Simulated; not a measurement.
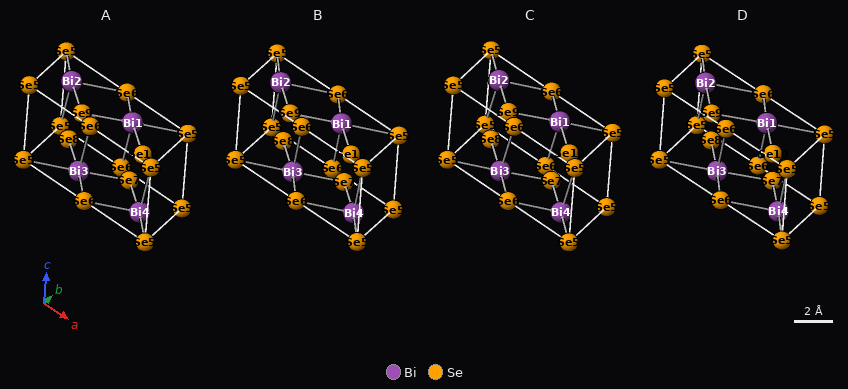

4 geometries from one relaxation of solid Bi2Se3 (set up in P-1), in shuffled order. The picture is a ball-and-stick view of the cell of the calculation, seen slightly off an axis.

Case: film's bulk on the substrate's plane, third vector and atoms relaxed.

All numbers below come from an electronic-structure code, DFT LDA, scalar-relativistic, plane waves, PAW. Set-up: plane-wave cutoff 420 eV; k-point mesh 5 × 4 × 11; occupations gaussian; smearing width 0.1 eV; no spin polarisation; cell relaxed at fixed a, b, gamma; force threshold 0.01 eV/Å; at most 50 steps.

### Put them in the order of the run, from the start to the converged end.

D, B, A, C. They are steps 0, 1, 2, 6, at +97.3 meV per atom, +26.5 meV per atom, +5.5 meV per atom relative to the last. Over 5 accepted moves (6 points after the start) the energy falls by 97.3 meV per atom. The largest force component goes from 0.69 to 0.0041 eV/Å. The pressure goes from −0.82 to −1.42 GPa. At 1 point the geometry stayed and the basis and grid were re-selected for the new cell (energy shift of 0.2 meV per atom at most each time). The largest moves relative to the cell, 0.47 Å, are those of Se7, Se8, Se9 and Se10. Se8 goes along [−3 −1 −3]. By element the largest moves are Se 0.47 Å, Bi 0.26 Å. The drawn cell changes as follows: a unchanged at 8.541 Å, b unchanged at 10.804 Å, c 3.946 → 4.092 Å (+3.7 %), α 67.1° → 67.6°, β 121.4° → 121.6°; the volume changes by +3.8 %. Among the contacts that change: Bi1–Se5 3.314 → 3.056 Å, Bi1–Se9 3.083 → 2.867 Å, Bi1–Se6 2.923 → 3.042 Å, Bi1–Se10 2.709 → 2.819 Å. Among the angles between lasting bonds that change: Se6–Bi1–Se9 92.3° → 87.2°, Se6–Bi1–Se9 96.2° → 91.7°, Bi3–Se8–Bi4 92.0° → 96.5°. The space group stays P-1 (No. 2). The run took 3.9 min on 8 threads of Intel(R) Xeon(R) Platinum 8259CL CPU @ 2.50GHz (Skylake/Cascade Lake), with other jobs on the host, peak memory 2.9 GiB.

Limits of the set-up: layers or molecules are held without a dispersion correction, so any spacing between them is unreliable.
